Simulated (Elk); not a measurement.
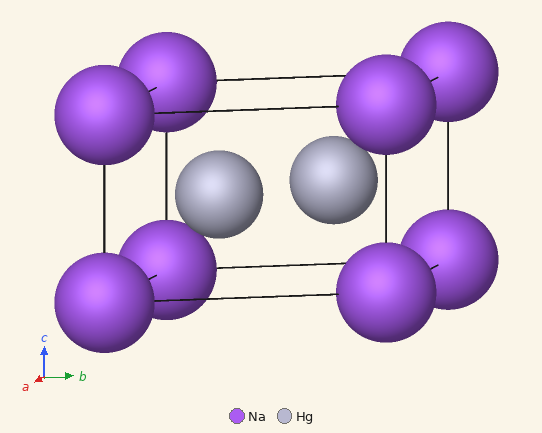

An orthographic spheres-only view of the structure, slightly off an axis. Atoms at the boundary of the conventional unit cell (the box) are drawn once for each face, edge or corner they touch. Cell: a = 5.002 Å, b = 5.002 Å, c = 3.194 Å, α = 90.00°, β = 90.00°, γ = 120.00°.

Characterise what is shown.

The structure is one of NaHg₂. The structure has P6/mmm (No. 191) symmetry and a primitive hexagonal lattice. Type of structure: AlB₂ type. It has 3 atoms to the cell (1 Na, 2 Hg).

Source of the structure: a structure listed in the Materials Project. The cell was then strained or its atoms displaced on purpose. Elk was used for an electronic-structure calculation on it.

Cost: the Elk run behind this (3 atoms in its input) took 91 s on one thread (processor not recorded).
